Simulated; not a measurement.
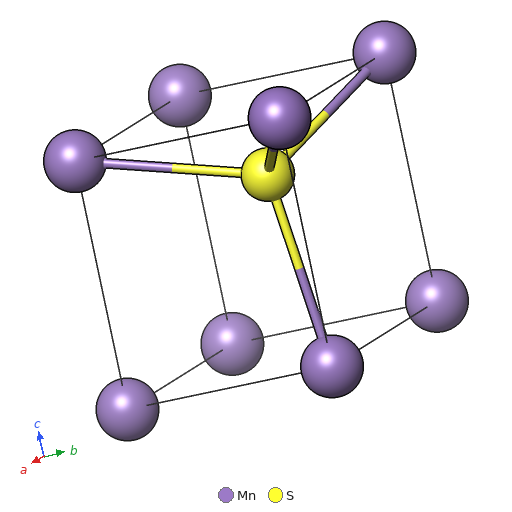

System: MnS, space group F-43m (No. 216). The picture shows the cell.

Starting cell:
```yaml
crystal:
  lattice:
    - [0.00000, 2.80000, 2.80000]
    - [2.80000, 0.00000, 2.80000]
    - [2.80000, 2.80000, 0.00000]
  atoms:
    - { symbol: Mn, position: [0.00000, 0.00000, 0.00000] }
    - { symbol: S, position: [0.75000, 0.75000, 0.75000] }
```

Calculation: homogeneous strain of a crystal along one Voigt pattern with engineering shear, fractional coordinates fixed, by plane-wave density functional theory with PAW datasets, free energies less that of the undisturbed cell, pressure positive in compression; scalar-relativistic. Level: r2SCAN, collinear spin.

- wave cutoff: 500 eV
- k mesh: 10×10×10
- occupations: Gaussian
- smearing width: 0.05 eV
- k shift: (0, 0, 0) (mesh steps)
- start: as given
- strain pattern: (1, -1, 0, 0, 0, 0) (xx yy zz yz xz xy with engineering shear)

Describe the result: the energy change, tensile stress summed over the strain pattern, pressure and gap on the k mesh against strain. The strain takes the values −0.1500, −0.0750, 0.0000, 0.0375, 0.1125.

The energy rises on both sides of the starting structure, which is therefore the lowest of these points. The energy change is 61.92 meV/atom at strain −0.1500 and 33.91 meV/atom at 0.1125; the lowest computed point is at strain 0.0000 (0.00 meV/atom), and no other minimum shows among the points. The tensile stress summed over the strain pattern rises from −6.5 GPa at strain −0.1500 to 4.4 GPa at 0.1125, and changes sign near 0.000. The pressure goes from 0.988 GPa at strain −0.1500 to 1.308 GPa at 0.1125, not monotonically, with a high of 1.756 GPa at 0.0000.

| strain | energy change (meV/atom) | tensile stress summed over the strain pattern (GPa) | pressure (GPa) | gap on the k mesh (eV) |
| --- | --- | --- | --- | --- |
| −0.1500 | 61.92 | −6.5 | 0.988 | 0.374 |
| −0.0750 | 14.78 | −2.7 | 1.551 | 0.368 |
| 0.0000 | 0.00 | 0.0 | 1.756 | 0.580 |
| 0.0375 | 3.65 | 1.3 | 1.704 | 0.442 |
| 0.1125 | 33.91 | 4.4 | 1.308 | 0.350 |

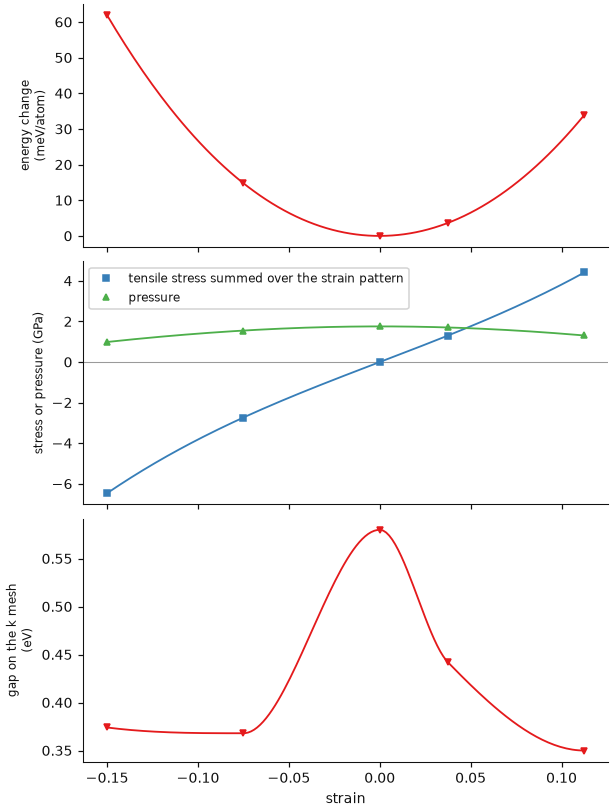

Note: reference crystal is not relaxed; state may not be the lowest.

Time and hardware: 5 of the runs behind this (r2SCAN single point; inputs of 2 atoms) took 28 s to 2 min of wall time each (median 1.9 min), on one thread of Arm Neoverse V1. Launch command: `dft run input.yaml --threads 1 --pin off --max-ram 2560MiB --backend cpu --events-out ev --progress --plain --runs-dir out`. The hosts were shared with other jobs. The program was a development build.
